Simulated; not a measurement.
System: a slab cut from GaSb (slab content Ga₉Sb₁₀), space group F-43m (No. 216).

The given structure:
```
CELL_PARAMETERS angstrom
0.00000 3.05560 3.05560
3.05560 0.00000 3.05560
3.05560 3.05560 0.00000
ATOMIC_POSITIONS crystal
Ga 0.00000 0.00000 0.00000
Sb 0.75000 0.75000 0.75000
```

One of the inputs:
```
crystal:
  lattice:
    - [6.1112281928, 0.0, 0.0]
    - [-3.0556140964, 6.8325608325, 0.0]
    - [0.0, 0.0, 27.2986094986]
  atoms:
    - { symbol: Sb, position: [0.1, 0.7, 0.2747392683] }
    - { symbol: Ga, position: [0.7, 0.4, 0.2997682385] }
    - { symbol: Sb, position: [0.8, 0.1, 0.3247972087] }
    - { symbol: Ga, position: [0.4, 0.8, 0.3498261789] }
    - { symbol: Sb, position: [0.5, 0.5, 0.3748551491] }
    - { symbol: Ga, position: [0.1, 0.2, 0.3998841193] }
    - { symbol: Sb, position: [0.2, 0.9, 0.4249130894] }
    - { symbol: Ga, position: [0.8, 0.6, 0.4499420596] }
    - { symbol: Sb, position: [0.9, 0.3, 0.4749710298] }
    - { symbol: Ga, position: [0.5, 0.0, 0.5] }
    - { symbol: Sb, position: [0.6, 0.7, 0.5250289702] }
    - { symbol: Ga, position: [0.2, 0.4, 0.5500579404] }
    - { symbol: Sb, position: [0.3, 0.1, 0.5750869106] }
    - { symbol: Ga, position: [0.9, 0.8, 0.6001158807] }
    - { symbol: Sb, position: [0.0, 0.5, 0.6251448509] }
    - { symbol: Ga, position: [0.6, 0.2, 0.6501738211] }
    - { symbol: Sb, position: [0.7, 0.9, 0.6752027913] }
    - { symbol: Ga, position: [0.3, 0.6, 0.7002317615] }
    - { symbol: Sb, position: [0.4, 0.3, 0.7252607317] }
basis:
  ecutwfc: 420
kpoints:
  mp_grid: { grid: [6, 5, 1] }
hamiltonian:
  xc: pbesol
scf:
  occupations: { method: gaussian, width: 0.1 }
output:
  forces: true
  eigenvalues: true
  write_density: true
  write_potential: true
  elf: true
  volumetric_format: npy
relax:
  adjacent_minimum: "off"
  f_tol: 0.02
  max_steps: 60
efield:
  axis: 3
  dipole_correction: true
  ramp_width: 0.04
```

Run as:
```bash
dft run input.yaml --threads 4 --pin off --max-ram 10240MiB --backend cpu --events-out ev --progress --plain --runs-dir out
```

Calculation: spacing and rumpling of the atomic planes of a slab cut from the relaxed bulk cell along the Miller plane (conventional indices), bottom to top, after all atoms relax, plane waves with PAW datasets, Γ-centred k mesh. Level: PBEsol, no spin polarisation.

- space group in which the indices count: 216
- Miller index h: 2
- Miller index k: 1
- Miller index l: 0
- top plane: Sb
- bottom plane: Sb
- planes: 19
- surface cell: (1, 1)
- slab thickness as cut: 12.3 Å
- vacuum: 15 Å
- surface area: 41.76 Å²
- surface a: 6.111 Å
- surface b: 7.485 Å
- surface angle: 114.1 °
- slab atoms: 19
- wave cutoff: 420 eV
- k mesh: 6×5×1
- occupations: Gaussian
- smearing width: 0.1 eV
- boundary: dipole corrected

What does the calculation give for the spacing change of each pair of planes? The cases: 1–2; 2–3; 3–4; 4–5; 5–6; 6–7; 7–8; 8–9; 9–10; 10–11; 11–12; 12–13; 13–14; 14–15; 15–16; 16–17; 17–18; 18–19.

The least value, −0.604 Å, is that of 2–3, and the largest, 0.345 Å, that of 1–2. In rising order: 2–3 (−0.604), 17–18 (−0.600), 7–8 (−0.068), 12–13 (−0.067), 8–9 (−0.016), 11–12 (−0.015), 5–6 (0.013), 14–15 (0.014), 9–10 (0.040), 10–11 (0.040), 13–14 (0.057), 6–7 (0.059), 16–17 (0.059), 3–4 (0.063), 4–5 (0.069), 15–16 (0.071), 18–19 (0.344), 1–2 (0.345), in Å. The spacing to next, in Å, is 1.028 for 1–2, 0.079 for 2–3, 0.746 for 3–4, 0.752 for 4–5, 0.696 for 5–6, 0.743 for 6–7, 0.616 for 7–8, 0.667 for 8–9, 0.723 for 9–10, 0.723 for 10–11, 0.668 for 11–12, 0.616 for 12–13, 0.741 for 13–14, 0.697 for 14–15, 0.755 for 15–16, 0.743 for 16–17, 0.083 for 17–18 and 1.028 for 18–19. The content of the two planes is Sb and Ga for 1–2, Ga and Sb for 2–3, Sb and Ga for 3–4, Ga and Sb for 4–5, Sb and Ga for 5–6, Ga and Sb for 6–7, Sb and Ga for 7–8, Ga and Sb for 8–9, Sb and Ga for 9–10, Ga and Sb for 10–11, Sb and Ga for 11–12, Ga and Sb for 12–13, Sb and Ga for 13–14, Ga and Sb for 14–15, Sb and Ga for 15–16, Ga and Sb for 16–17, Sb and Ga for 17–18 and Ga and Sb for 18–19.

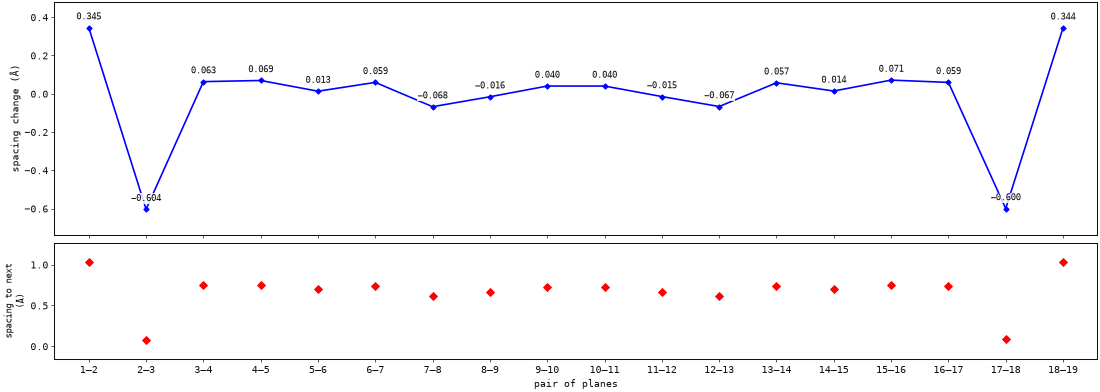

Note: the gap is small or closes, and spin-orbit coupling could change it; coarse k mesh; k mesh lowers the symmetry; the slab's middle relaxes too; xc potential rough in thin density.

Wall-clock times with 19 atoms in the input, where recorded: PBEsol single point, 2.9 min; PBEsol relaxation, 19 min. They ran on 4 threads of Arm Neoverse V2. The times give a sense of scale, and aren't a controlled comparison. The hosts were shared, and the program was a development build.
